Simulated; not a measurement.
Run report: WO2, single-point calculation (part 2 of 2)

WO2 (slab, 21 atoms in the cell); DFT PBE, scalar-relativistic, plane waves, PAW, no spin polarisation; cutoff 700 eV, 13×7×1 k-mesh, Gaussian smearing of 0.1 eV. The structure derives from a Materials Project entry. It belongs to a series of runs on one base structure; here: cutoff: 700.

Geometry of the input (Å; fractional positions):
```
2.6999  0.0000  0.0000
-0.0000  4.9968  0.0000
0.0000  0.0000  32.1840
O  0.5000  0.7805  0.2330
W  0.0000  0.0000  0.2671
O  0.5000  0.2195  0.3012
O  1.0000  0.7195  0.3107
W  0.5000  0.5000  0.3447
O  0.0000  0.2805  0.3788
O  0.5000  0.7805  0.3883
W  0.0000  0.0000  0.4224
O  0.5000  0.2195  0.4565
O  1.0000  0.7195  0.4659
W  0.5000  0.5000  0.5000
O  0.0000  0.2805  0.5341
O  0.5000  0.7805  0.5435
W  0.0000  0.0000  0.5776
O  0.5000  0.2195  0.6117
O  1.0000  0.7195  0.6212
W  0.5000  0.5000  0.6553
O  0.0000  0.2805  0.6893
O  0.5000  0.7805  0.6988
W  0.0000  0.0000  0.7329
O  0.5000  0.2195  0.7670
```

## Output, continued
```
--- Forces (eV/Å), atoms counted from 1 ---
  atom   1  O     -0.00000005     2.51359174     1.63949465
  atom   2  W      0.00000008    -4.39392952    -0.96846907
  atom   3  O     -0.00000001     0.75511045     0.01724228
  atom   4  O     -0.00000002     1.00586525    -0.50869279
  atom   5  W     -0.00000000     0.05414406    -0.20180828
  atom   6  O     -0.00000000     0.05703691    -0.05237828
  atom   7  O     -0.00000000     0.04029475     0.01322567
  atom   8  W      0.00000000    -0.13648581     0.05953914
  atom   9  O     -0.00000000     0.06012903     0.05550191
  atom  10  O     -0.00000000     0.09371088    -0.07937841
  atom  11  W     -0.00000000     0.00000003     0.00000001
  atom  12  O      0.00000000    -0.09371086     0.07937847
  atom  13  O      0.00000000    -0.06012916    -0.05550205
  atom  14  W     -0.00000000     0.13648594    -0.05953929
  atom  15  O      0.00000000    -0.04029469    -0.01322559
  atom  16  O      0.00000000    -0.05703699     0.05237835
  atom  17  W      0.00000000    -0.05414388     0.20180850
  atom  18  O      0.00000002    -1.00586566     0.50869278
  atom  19  O      0.00000001    -0.75511082    -0.01724278
  atom  20  W     -0.00000008     4.39392961     0.96846967
  atom  21  O      0.00000005    -2.51359174    -1.63949464
  max |Σ_I F_I| component: 4.89e-7 eV/Å
--- Stress (GPa, compression-positive) ---
       -0.913590       0.000000       0.000000
        0.000000      -3.109464      -0.080266
        0.000000      -0.080266      -2.075715
  P = ⅓ Tr σ = -2.0329 GPa (-20.329 kbar)
--- Band table (eV; the first three rows and the last of 28) ---
  k-point 0: bands = ["-70.3668", "-70.3668", "-70.3022", "-70.3022", "-70.2643", "-70.2643", "-70.2438", "-34.8949", "-34.8949", "-34.7239", "-34.7159", "-34.7114", "-34.7087", "-34.6842", "-34.6415", "-34.6388", "-34.5710", "-34.5569", "-34.5464", "-34.5211", "-34.5209", "-33.9924", "-33.9924", "-33.9788", "-33.9788", "-33.9351", "-33.9321", "-33.9196", "-16.0046", "-15.8710", "-15.5690", "-15.1732", "-15.0855", "-15.0458", "-14.9319", "-14.6375", "-14.6373", "-14.4190", "-14.3099", "-14.2370", "-12.8213", "-12.8211", "-4.3348", "-3.9807", "-3.8410", "-3.5448", "-3.3959", "-3.0063", "-2.9639", "-2.7552", "-2.6676", "-2.1014", "-1.9360", "-1.5371", "-1.3701", "-1.2962", "-0.8492", "-0.7652", "-0.4800", "-0.4664", "-0.3405", "-0.3327", "-0.2780", "-0.2595", "0.0177", "0.0216", "0.4857", "0.6061", "0.8171", "1.1601", "1.1758", "1.2010", "1.2085", "1.2900", "1.3451", "1.4780", "1.5044", "1.7648", "1.7660", "1.8504", "1.9315", "2.1509", "2.2585", "2.5629", "2.6142", "2.7751", "2.7781", "2.9875", "2.9908", "3.7180", "3.7211", "4.8987", "5.3614", "5.8378", "5.9280", "6.1570", "6.4531", "6.5435", "6.6283", "6.8124", "6.8646", "6.9094", "7.1918", "7.2232", "7.4789", "8.0695", "8.5389", "8.6974", "9.0105", "9.1186", "9.4290", "9.6606"]
  k-point 1: bands = ["-70.3668", "-70.3668", "-70.3022", "-70.3022", "-70.2643", "-70.2643", "-70.2438", "-34.8951", "-34.8951", "-34.7247", "-34.7164", "-34.7119", "-34.7095", "-34.6845", "-34.6412", "-34.6382", "-34.5708", "-34.5562", "-34.5460", "-34.5209", "-34.5207", "-33.9921", "-33.9921", "-33.9791", "-33.9791", "-33.9347", "-33.9321", "-33.9201", "-15.9400", "-15.8335", "-15.5771", "-15.2546", "-15.0662", "-15.0351", "-14.9291", "-14.7094", "-14.5541", "-14.4766", "-14.2947", "-14.2652", "-12.8227", "-12.8226", "-4.2444", "-4.0856", "-3.8002", "-3.6265", "-3.3133", "-3.0457", "-2.8416", "-2.7176", "-2.5533", "-2.0301", "-1.9019", "-1.5153", "-1.3829", "-1.1747", "-0.8327", "-0.7576", "-0.4845", "-0.4697", "-0.3465", "-0.2798", "-0.2628", "-0.2347", "0.0147", "0.0221", "0.4128", "0.5400", "0.7800", "0.9533", "1.0245", "1.1065", "1.1514", "1.2176", "1.2960", "1.3018", "1.5523", "1.6540", "1.7668", "1.7971", "1.8795", "2.0747", "2.2557", "2.5369", "2.6185", "2.7748", "2.7762", "2.9812", "2.9869", "3.7239", "3.7260", "5.1400", "5.5101", "5.8948", "6.0294", "6.3080", "6.4583", "6.5455", "6.6357", "6.8655", "6.8862", "6.9154", "7.1913", "7.2256", "7.4699", "7.9726", "8.3649", "8.8161", "9.0167", "9.2756", "9.5245", "9.6799"]
  k-point 2: bands = ["-70.3668", "-70.3668", "-70.3022", "-70.3022", "-70.2643", "-70.2643", "-70.2438", "-34.8956", "-34.8956", "-34.7265", "-34.7172", "-34.7140", "-34.7106", "-34.6853", "-34.6404", "-34.6370", "-34.5704", "-34.5548", "-34.5451", "-34.5204", "-34.5202", "-33.9912", "-33.9912", "-33.9798", "-33.9798", "-33.9336", "-33.9322", "-33.9213", "-15.7611", "-15.7284", "-15.5758", "-15.3687", "-15.1674", "-15.0404", "-14.9416", "-14.7129", "-14.5822", "-14.4881", "-14.3191", "-14.2799", "-12.8260", "-12.8260", "-4.1406", "-4.0703", "-3.8931", "-3.6731", "-3.3087", "-3.0475", "-2.7128", "-2.4548", "-2.1974", "-1.9146", "-1.6972", "-1.4641", "-1.3095", "-1.0165", "-0.7618", "-0.6362", "-0.4950", "-0.4777", "-0.3601", "-0.2854", "-0.2685", "-0.1660", "-0.0283", "0.0117", "0.0205", "0.0884", "0.4334", "0.7617", "0.8144", "0.9118", "0.9421", "1.1601", "1.2288", "1.3579", "1.3951", "1.5993", "1.6666", "1.7157", "1.7990", "1.8580", "2.2578", "2.5284", "2.5814", "2.7742", "2.7755", "2.9595", "2.9911", "3.7377", "3.7401", "5.6274", "5.7665", "6.0850", "6.3359", "6.4702", "6.5527", "6.6326", "6.6501", "6.8670", "6.9261", "7.0263", "7.1934", "7.2288", "7.4020", "7.6862", "7.8827", "9.1149", "9.2308", "9.5239", "9.6772", "9.8091"]
  k-point 27: bands = ["-70.2958", "-70.2958", "-70.2302", "-70.2302", "-70.1925", "-70.1925", "-70.1719", "-35.0681", "-35.0681", "-35.0419", "-35.0419", "-35.0070", "-35.0056", "-34.9977", "-34.7835", "-34.7835", "-34.5923", "-34.5905", "-34.5864", "-34.5863", "-34.5618", "-34.4628", "-34.4628", "-34.3851", "-34.3849", "-34.3661", "-34.3394", "-34.3394", "-15.0889", "-15.0494", "-14.9939", "-14.9011", "-14.8198", "-14.7139", "-14.5735", "-14.3837", "-14.2079", "-14.1356", "-13.9555", "-13.9219", "-12.4553", "-12.4552", "-3.4371", "-3.3995", "-3.3266", "-3.2703", "-3.2118", "-3.1590", "-3.1058", "-3.0087", "-2.8907", "-2.7962", "-2.6447", "-2.4985", "-2.3911", "-2.2576", "-1.9908", "-1.8269", "-1.6033", "-1.4818", "-1.3663", "-1.2824", "-0.8562", "-0.7464", "-0.3072", "-0.2733", "-0.1081", "-0.0709", "0.1574", "0.2261", "0.4444", "0.5691", "0.6132", "0.9063", "0.9193", "1.0405", "1.1208", "1.2440", "1.3501", "1.4006", "1.6168", "1.6215", "1.9787", "1.9806", "3.9817", "4.1035", "4.2440", "4.4308", "4.6331", "4.8546", "5.0231", "5.4562", "5.5965", "6.0316", "6.2215", "6.3574", "6.5771", "6.6491", "7.0265", "7.0323", "8.8959", "8.9845", "8.9891", "9.0687", "9.1235", "9.2969", "9.3063", "9.4706", "9.4801", "9.6536", "9.9909", "10.3343"]
```

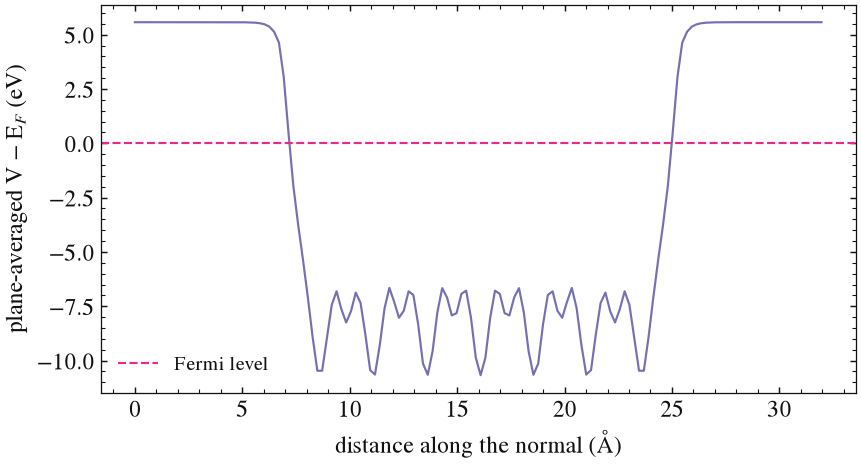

Plane average of the electrostatic potential energy of an electron across the cell, from the Fermi level. The vacuum level lies 5.57 eV above the Fermi level.

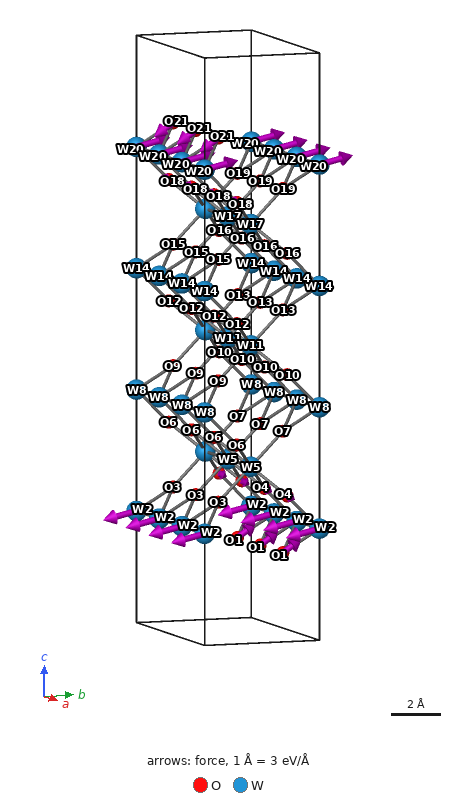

Forces on the atoms as pink arrows (ball-and-stick view of the 3 × 1 repeat of the cell, with the vacuum cut short, seen slightly off an axis; atoms are numbered from 1 in the order of the input); the smallest are left out. The largest act on W2, W20 (4.50 eV/Å); O1, O21 (3.00 eV/Å). The geometry is not a stationary point of this energy.

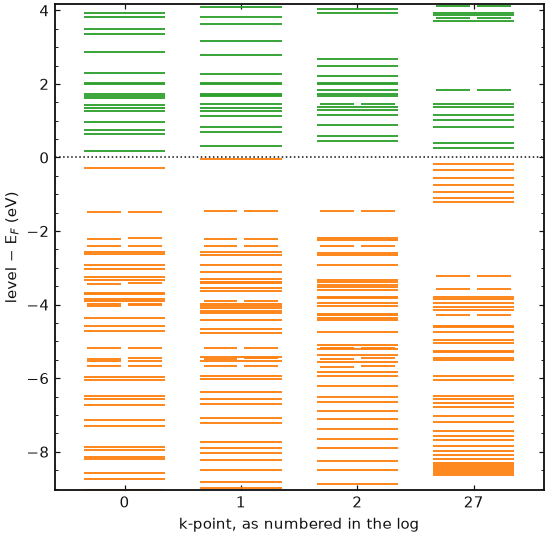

Kohn–Sham levels near the Fermi level (dotted) at the few k-points that the log prints; levels within 0.02 eV of each other stand side by side. The system is metallic on the full mesh.

The PBE single point behind this (21 atoms in its input) took 1.7 min on 2 threads of Intel Xeon 6975P-C (Granite Rapids), with a peak memory of 2.6 GiB. Command: `dft run input.yaml --threads 2 --pin off --max-ram 5120MiB --backend cpu --events-out ev --progress --plain --runs-dir out`. The host was shared, so the time is rough. The program was a development build.
